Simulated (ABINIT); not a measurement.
**BN: positron calculation (part 1 of 2)**

- system: BN (P6₃/mmc, 4 atoms in the cell)
- method: Kohn-Sham DFT of a periodic cell, PBEsol, JTH PAW PBE v2.0, no spin polarisation (ABINIT 10.8.3)

The structure derives from an entry of the Crystallography Open Database.

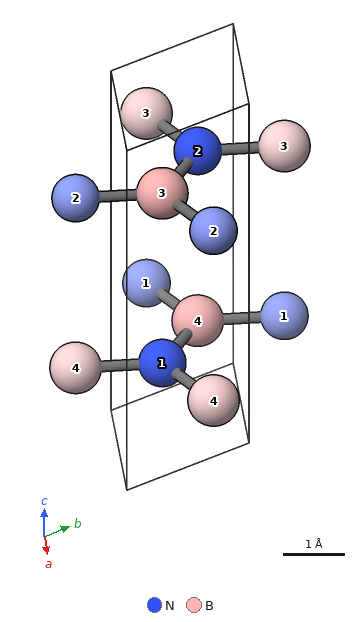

Fig. 1: The structure as given in the input (ball-and-stick view of the cell of the calculation, seen at an oblique angle; neighbours outside the cell are drawn fainter; atoms are numbered from 1 in the order of the input).

Key numbers:

| quantity | value |
| --- | --- |
| outcome | converged |
| space group (tolerance 0.01 Å) | P6₃/mmc (194) |
| electrons treated | 16 |
| free energy | −704.2945 eV |
| positron lifetime (one of the program's estimates) | 203.6 ps |
| Fermi energy of the self-consistent step | 4.686 eV |
| gap on the k-point mesh | 4.14 eV |
| pressure | 2.64 GPa |
| largest force (length of the vector) | under 0.001 eV/Å |
| hardware | 1 thread of Arm Neoverse V2, 24 GiB of memory available, shared host |

Points of doubt noted for this run: PAW basis incomplete for positron.

The input:
```
# Datasets
ndtset 2

# Pseudopotentials
pp_dirpath "./"
pseudos "N.GGA_PBE-JTH.xml, B.GGA_PBE-JTH.xml"

# Structure
acell 2.49824 2.49824 6.6357 Angstrom
rprim
     1.0000000000     0.0000000000     0.0000000000
    -0.5000000000     0.8660254038     0.0000000000
     0.0000000000     0.0000000000     1.0000000000
ntypat 2
znucl 7 5
natom 4
typat 1 1 2 2
xred
            2/3            1/3            1/4
            1/3            2/3            3/4
            2/3            1/3            3/4
            1/3            2/3            1/4

# Plane-wave basis
ecut 26.0
pawecutdg 48.0
pawovlp 30

# Exchange and correlation
ixc -116133

# SCF cycle
nstep 80

# Output
iomode 3
prteig 0
prtebands 0
prtwf 0

# Dataset 1: electrons
kptopt1 1
ngkpt1 8 8 3
nshiftk1 1
shiftk1 0.0 0.0 0.0
nband1 12
occopt1 3
tsmear1 0.00183747
tolvrs1 1.0e-10
prtden1 1

# Dataset 2: positron in the electrons' density
positron2 1
ixcpositron2 11
getden2 1
kptopt2 0
nkpt2 1
kpt2 0.0 0.0 0.0
nband2 1
occopt2 2
occ2 1.0
posocc2 1.0
toldfe2 1.0e-7
nline2 10
nnsclo2 2
optforces2 0
optstress2 0
prtden2 0
```

Launched with:
```bash
abinit run.abi > log 2>&1
```

The program's output:
```
.Version 10.8.3 of ABINIT
 DATASET    1 : space group P6_3/m m c (#194); Bravais hP (primitive hexag.)
================================================================================
 Values of the parameters that define the memory need for DATASET  1.
     intxc =       0    ionmov =       0      iscf =      17    lmnmax =       8
     lnmax =       4     mgfft =      60  mpssoang =       2    mqgrid =    3911
     natom =       4  nloc_mem =       2    nspden =       1   nspinor =       1
    nsppol =       1      nsym =      24    n1xccc =       1    ntypat =       2
    occopt =       3   xclevel =       2
       mpw =        1561          nfft =       34560          nkpt =          20
 PAW method is used; the additional fine FFT grid is defined by:
   mgfftf=        80    nfftf =     72000
================================================================================
================================================================================

 DATASET    2 : space group P6_3/m m c (#194); Bravais hP (primitive hexag.)
================================================================================
 Values of the parameters that define the memory need for DATASET  2.
     intxc =       0    ionmov =       0      iscf =      17    lmnmax =       8
     lnmax =       4     mgfft =      60  mpssoang =       2    mqgrid =    3911
     natom =       4  nloc_mem =       2    nspden =       1   nspinor =       1
    nsppol =       1      nsym =      24    n1xccc =       1    ntypat =       2
    occopt =       2   xclevel =       2
       mpw =         795          nfft =       34560          nkpt =           1
 PAW method is used; the additional fine FFT grid is defined by:
   mgfftf=        80    nfftf =     72000
================================================================================
================================================================================

--------------------------------------------------------------------------------
------------- Echo of variables that govern the present computation ------------
--------------------------------------------------------------------------------
 -outvars: echo values of preprocessed input variables --------
            acell      4.7209893968E+00  4.7209893968E+00  1.2539655654E+01 Bohr
              amu      1.40067400E+01  1.08110000E+01
             ecut      2.60000000E+01 Hartree
           getden1          0
           getden2          1
              ixc     -116133
      ixcpositron1          1
      ixcpositron2         11
           jdtset        1    2
           kptopt1          1
           kptopt2          0
         kptrlatt        8    0    0      0    8    0      0    0    3
          kptrlen1     3.76189670E+01
          kptrlen2     3.00000000E+01
            natom           4
            nband1         12
            nband2          1
           ndtset           2
            ngfft          24      24      60
          ngfftdg          30      30      80
             nkpt1         20
             nkpt2          1
            nline1          4
            nline2         10
           nnsclo1          0
           nnsclo2          2
            nstep          80
             nsym          24
           ntypat           2
           occopt1          3
           occopt2          2
        optforces1          2
        optforces2          0
        optstress1          1
        optstress2          0
        pawecutdg      4.80000000E+01 Hartree
          pawovlp      3.0000000000E+01
         positron1          0
         positron2          1
           prtden1          1
           prtden2          0
        prtebands           0
           prteig           0
            prtwf           0
            rprim      1.0000000000E+00  0.0000000000E+00  0.0000000000E+00
                      -5.0000000000E-01  8.6602540380E-01  0.0000000000E+00
                       0.0000000000E+00  0.0000000000E+00  1.0000000000E+00
           shiftk1     0.00000000E+00  0.00000000E+00  0.00000000E+00
           shiftk2     5.00000000E-01  5.00000000E-01  5.00000000E-01
          spgroup         194
           toldfe1     0.00000000E+00 Hartree
           toldfe2     1.00000000E-07 Hartree
           tolvrs1     1.00000000E-10
           tolvrs2     0.00000000E+00
           tsmear1     1.83747000E-03 Hartree
           tsmear2     1.00000000E-02 Hartree
            typat      1  1  2  2
           useylm           1
           xangst      1.2491200000E+00  7.2117976826E-01  1.6589250000E+00
                       5.0094984699E-17  1.4423595365E+00  4.9767750000E+00
                       1.2491200000E+00  7.2117976826E-01  4.9767750000E+00
                       5.0094984699E-17  1.4423595365E+00  1.6589250000E+00
            xcart      2.3604946984E+00  1.3628322496E+00  3.1349139134E+00
                       9.4665801362E-17  2.7256644991E+00  9.4047417403E+00
                       2.3604946984E+00  1.3628322496E+00  9.4047417403E+00
                       9.4665801362E-17  2.7256644991E+00  3.1349139134E+00
             xred      6.6666666667E-01  3.3333333333E-01  2.5000000000E-01
                       3.3333333333E-01  6.6666666667E-01  7.5000000000E-01
                       6.6666666667E-01  3.3333333333E-01  7.5000000000E-01
                       3.3333333333E-01  6.6666666667E-01  2.5000000000E-01
            znucl        7.00000    5.00000

================================================================================

 chkinp: Checking input parameters for consistency, jdtset=   1.

 chkinp: Checking input parameters for consistency, jdtset=   2.

================================================================================
== DATASET  1 ==================================================================

--- !DatasetInfo
iteration_state: {dtset: 1, }
dimensions: {natom: 4, nkpt: 20, mband: 12, nsppol: 1, nspinor: 1, nspden: 1, mpw: 1561, }
cutoff_energies: {ecut:  26.0, pawecutdg:  48.0, }
electrons: {nelect:   1.60000000E+01, charge:   0.00000000E+00, occopt:   3.00000000E+00, tsmear:   1.83747000E-03, }
meta: {optdriver: 0, ionmov: 0, optcell: 0, iscf: 17, paral_kgb: 0, }
...

 Real(R)+Recip(G) space primitive vectors, cartesian coordinates (Bohr,Bohr^-1):
 R(1)=  4.7209894  0.0000000  0.0000000  G(1)=  0.2118200  0.1222943  0.0000000
 R(2)= -2.3604947  4.0884967  0.0000000  G(2)=  0.0000000  0.2445887  0.0000000
 R(3)=  0.0000000  0.0000000 12.5396557  G(3)=  0.0000000  0.0000000  0.0797470
 Unit cell volume ucvol=  2.4203730E+02 bohr^3
 Angles (23,13,12)=  9.00000000E+01  9.00000000E+01  1.20000000E+02 degrees

 Coarse grid specifications (used for wave-functions):

 getcut: wavevector=  0.0000  0.0000  0.0000  ngfft=  24  24  60
         ecut(hartree)=     26.000   => boxcut(ratio)=   2.08456

 Fine grid specifications (used for densities):

 getcut: wavevector=  0.0000  0.0000  0.0000  ngfft=  30  30  80
         ecut(hartree)=     48.000   => boxcut(ratio)=   2.03903

--- Pseudopotential description ------------------------------------------------
- pspini: atom type   1  psp file is ./N.GGA_PBE-JTH.xml
 Pseudopotential format is: paw10
 basis_size (lnmax)=  4 (lmn_size=  8), orbitals=   0   0   1   1
 Spheres core radius: rc_sph= 1.20497474
 Shapefunction is SIN type: shapef(r)=[sin(pi*r/rshp)/(pi*r/rshp)]**2
 Radius for shape functions =  1.00243812
 Compensation charge density is not taken into account in XC energy/potential

- pspini: atom type   2  psp file is ./B.GGA_PBE-JTH.xml
 Pseudopotential format is: paw10
 basis_size (lnmax)=  4 (lmn_size=  8), orbitals=   0   0   1   1
 Spheres core radius: rc_sph= 1.70616958
 Shapefunction is SIN type: shapef(r)=[sin(pi*r/rshp)/(pi*r/rshp)]**2
 Radius for shape functions =  1.40269776
 Compensation charge density is not taken into account in XC energy/potential

   2.33230444E+02                                ecore*ucvol(ha*bohr**3)
--------------------------------------------------------------------------------

================================================================================

--- !BeginCycle
iteration_state: {dtset: 1, }
solver: {iscf: 17, nstep: 80, nline: 4, wfoptalg: 10, }
tolerances: {tolvrs: 1.00E-10, }
...

     iter   Etot(hartree)      deltaE(h)  residm     nres2
 ETOT  1  -25.967635379683    -2.597E+01 6.171E-02 4.069E+01
 ETOT  2  -25.896493096902     7.114E-02 5.920E-03 8.063E+00
 ETOT  3  -25.884358021350     1.214E-02 2.055E-03 7.304E-01
 ETOT  4  -25.882175182683     2.183E-03 1.291E-03 2.729E-02
 ETOT  5  -25.882310531852    -1.353E-04 3.266E-04 7.152E-03
 ETOT  6  -25.882341395806    -3.086E-05 3.848E-04 2.073E-04
 ETOT  7  -25.882344061345    -2.666E-06 1.212E-04 1.147E-05
 ETOT  8  -25.882344048619     1.273E-08 1.522E-04 4.300E-07
 ETOT  9  -25.882344049034    -4.144E-10 4.541E-05 4.831E-08
 ETOT 10  -25.882344048895     1.393E-10 5.445E-05 7.022E-10
 ETOT 11  -25.882344049027    -1.327E-10 1.548E-05 1.024E-10
 ETOT 12  -25.882344049033    -6.164E-12 2.881E-05 4.111E-11

 At SCF step   12       nres2   =  4.11E-11 < tolvrs=  1.00E-10 =>converged.

 Cartesian components of stress tensor (hartree/bohr^3)
  sigma(1 1)= -1.17270920E-04  sigma(3 2)=  0.00000000E+00
  sigma(2 2)= -1.17270920E-04  sigma(3 1)=  0.00000000E+00
  sigma(3 3)= -3.43879605E-05  sigma(2 1)=  0.00000000E+00

--- !ResultsGS
iteration_state: {dtset: 1, }
comment   : Summary of ground state results
lattice_vectors:
- [  4.7209894,   0.0000000,   0.0000000, ]
- [ -2.3604947,   4.0884967,   0.0000000, ]
- [  0.0000000,   0.0000000,  12.5396557, ]
lattice_lengths: [   4.72099,    4.72099,   12.53966, ]
lattice_angles: [ 90.000,  90.000, 120.000, ] # degrees, (23, 13, 12)
lattice_volume:   2.4203730E+02
convergence: {deltae: -6.164E-12, res2:  4.111E-11, residm:  2.881E-05, diffor: null, }
etotal    :  -2.58823440E+01
entropy   :   0.00000000E+00
fermie    :   1.72210161E-01
cartesian_stress_tensor: # hartree/bohr^3
- [ -1.17270920E-04,   0.00000000E+00,   0.00000000E+00, ]
- [  0.00000000E+00,  -1.17270920E-04,   0.00000000E+00, ]
- [  0.00000000E+00,   0.00000000E+00,  -3.43879605E-05, ]
pressure_GPa:   2.6374E+00
xred      :
- [  6.6667E-01,   3.3333E-01,   2.5000E-01,  N]
- [  3.3333E-01,   6.6667E-01,   7.5000E-01,  N]
- [  6.6667E-01,   3.3333E-01,   7.5000E-01,  B]
- [  3.3333E-01,   6.6667E-01,   2.5000E-01,  B]
cartesian_forces: # hartree/bohr
- [ -5.70356126E-29,  -3.29295263E-29,  -0.00000000E+00, ]
- [ -5.70356126E-29,  -3.29295263E-29,  -0.00000000E+00, ]
- [  3.99249288E-28,   2.30506684E-28,  -0.00000000E+00, ]
- [ -2.85178063E-28,  -1.64647631E-28,  -0.00000000E+00, ]
force_length_stats: {min:   6.58590526E-29, max:   4.61013368E-28, mean:   2.30506684E-28, }
...

 Integrated electronic density in atomic spheres:
 ------------------------------------------------
 Atom  Sphere_radius  Integrated_density
    1        1.20497          2.72120369
    2        1.20497          2.72120369
    3        1.70617          2.24395786
    4        1.70617          2.24395786

================================================================================

 ----iterations are completed or convergence reached----
```
